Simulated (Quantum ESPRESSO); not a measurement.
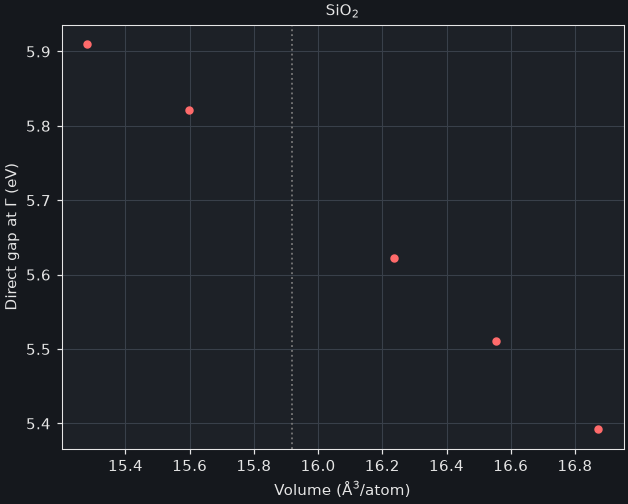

Direct gap at Γ. One run is left out (dotted line).

System: SiO2, space group R32 (No. 155), 9 atoms in the primitive cell. The cell is scaled at fixed shape and fractional positions. At 16.24 Å³/atom, a = 8.004 Å, c = 7.902 Å (hexagonal axes). Computed with Quantum ESPRESSO 7.5: PBE, SSSP 1.3 efficiency PBE, no spin polarisation, no spin-orbit coupling, 5×5×5 k mesh, 748 eV cutoff, Fermi-Dirac smearing of 0.05 eV.

| volume | Γ (eV) | pressure (GPa) |
| --- | --- | --- |
| 15.28 Å³/atom | 5.91 | 11.6 |
| 15.60 Å³/atom | 5.82 | 7.8 |
| 16.24 Å³/atom | 5.62 | 1.3 |
| 16.55 Å³/atom | 5.51 | −1.4 |
| 16.87 Å³/atom | 5.39 | −4.0 |

Estimate the values at 15.92 Å³/atom.

Answer. A fit through the other points against the logarithm of the volume gives 5.73 eV at Γ (a parabola). The run itself gives 5.73 eV, within 0.01 eV of the estimate.

What is the deformation potential dE/d ln V?

Answer. A straight line against ln V has a slope of −5.2 eV at Γ.

LDA, GGA and most meta-GGA functionals understate gaps. The usual form of SiO2 is α-quartz. A mesh with an odd division misses points of the zone boundary, where a smaller gap can lie.

Cost: 6 timed runs behind this (PBE single point; inputs of 9 atoms) took 94 s to 2 min of wall time each (median 98 s), on one thread of Arm Neoverse V1 or Arm Neoverse V2. The hosts were shared, so the times are rough.
